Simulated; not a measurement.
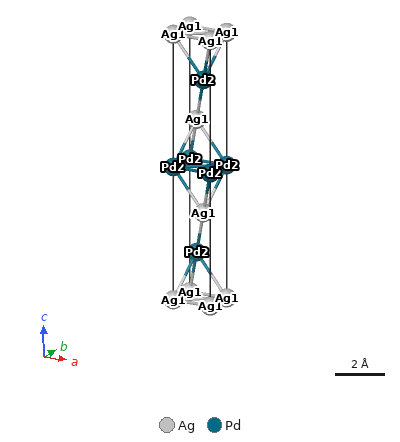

The structure as given in the input (ball-and-stick view of the cell 3 times as large as that of the calculation, set on its symmetry axes, seen slightly off an axis; atoms are numbered from 1 in the order of the input). Near neighbours in the crystal (not all of them lie inside the picture): Ag has 6 Ag at 2.24 Å and 6 Pd at 2.25 Å; Pd has 6 Ag at 2.25 Å and 6 Pd at 2.24 Å.

Single-point calculation of AgPd

- system: AgPd (R-3m, 2 atoms in the cell)
- method: DFT, PBE, all-electron LAPW

The structure derives from a Materials Project entry.

**Input file**
```yaml
crystal:
  lattice:
    - [1.1206597559, 0.6470132117, 3.6782902668]
    - [-1.1206597559, 0.6470132117, 3.6782902668]
    - [0.0, -1.2940264235, 3.6782902668]
  atoms:
    - { symbol: Ag, position: [0.0, 0.0, 0.0] }
    - { symbol: Pd, position: [0.5, 0.5, 0.5] }
kpoints:
  mp_grid: { grid: [15, 15, 15] }
  band_path:
    path:
      - [0.0, 0.0, 0.0]
      - [0.5, 0.5, 0.5]
      - [0.8127060021, 0.1872939979, 0.5]
      - [0.5, -0.1872939979, 0.1872939979]
      - [0.5, 0.0, 0.0]
      - [0.0, 0.0, 0.0]
      - [0.343646999, -0.343646999, 0.0]
      - [0.656353001, 0.0, 0.343646999]
      - [0.5, 0.0, 0.5]
    npoints: 6
scf:
  max_iter: 75
hamiltonian:
  xc: pbe
  pseudopotentials: { kind: all_electron, lapw: { basis_error: 0.001 } }
output:
  forces: true
  stress: true
  eigenvalues: true
  populations: true
```

Hardware: 1 thread of AMD EPYC (Zen 3), 16 GiB of memory available, shared host.

Launch command:
```bash
dft run input.yaml --threads 1 --pin off --max-ram 2048MiB --backend cpu --events-out ev --progress --plain --runs-dir out
```

**What the program printed**
```
Error: YAML parse error: `scf.occupations.method` is required: fixed only where the cell keeps a band gap throughout the run, explicit beside scf.occupations.values (under evaluate: without them), else a smearing such as fermi_dirac (scf.occupations.width is optional; its entry in the input reference gives the default)
```

**What the run reported**

```csv
quantity,value
outcome,refused by the program
space group (tolerance 0.01 Å),R-3m (166)
```

**Diagnosis**

The input was spoiled on purpose: no occupation method (`scf.occupations`). The program refused the input: “YAML parse error: `scf.occupations.method` is required: fixed only where the cell keeps a band gap throughout the run, explicit beside scf.occupations.values (under evaluate: without them), else a smearing such as fermi_dirac (scf.occupations.width is optional; its entry in the input reference gives the default)”

The run behind this (2 atoms in its input) lasted 0.03 s of wall time on one thread of AMD EPYC 7R13 (Zen 3). The machine was shared with other jobs. The program was a development build.
